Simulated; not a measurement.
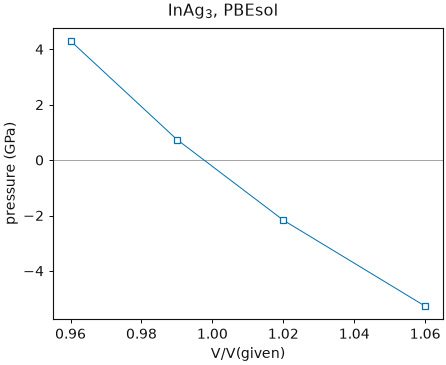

The figure shows the pressure against V/V(given) for InAg₃, space group Pm-3m (No. 221).

The given structure:
```yaml
crystal:
  lattice:
    - [4.14400, 0.00000, 0.00000]
    - [0.00000, 4.14400, 0.00000]
    - [0.00000, 0.00000, 4.14400]
  atoms:
    - { symbol: In, position: [0.00000, 0.00000, 0.00000] }
    - { symbol: Ag, position: [0.00000, 0.50000, 0.50000] }
    - { symbol: Ag, position: [0.50000, 0.00000, 0.50000] }
    - { symbol: Ag, position: [0.50000, 0.50000, 0.00000] }
```

How it was computed, with an electronic-structure code: periodic Kohn-Sham DFT of a crystal at fixed atoms, scaled to the stated factor times the given cell; pressure positive in compression. Level: PBEsol.

```
       setting            value
        method  frozen-core PAW
    relativity           scalar
        k mesh            9×9×9
   occupations      Fermi–Dirac
smearing width          0.05 eV
   wave cutoff           420 eV
       PAW set           soft_2
```

V(given) is 17.79 Å³/atom.

From this curve and the settings, what does the calculation give for the largest field gradient Vzz at the same points?

The largest field gradient Vzz rises from −4.093 1e21 V/m² at V/V(given) 0.96 to −3.293 1e21 V/m² at 1.06.

```json
{"V/V(given)": "0.96", "largest field gradient Vzz (1e21 V/m²)": "-4.093"}
{"V/V(given)": "0.99", "largest field gradient Vzz (1e21 V/m²)": "-3.810"}
{"V/V(given)": "1.02", "largest field gradient Vzz (1e21 V/m²)": "-3.560"}
{"V/V(given)": "1.06", "largest field gradient Vzz (1e21 V/m²)": "-3.293"}
```

Limits of the calculation: PAW files made with PBE; field gradient without spin-orbit coupling on heavy atoms; no gap: field gradients move with the k mesh.

Time and hardware: 4 timed runs behind this (inputs of 4 atoms) took 7.1 to 9.5 s of wall time each, on one thread of Arm Neoverse V1. Launch command: `dft run input.yaml --threads 1 --pin off --max-ram 4096MiB --backend cpu --events-out ev --progress --plain --runs-dir out`. The hosts were shared, and the program was a development build.
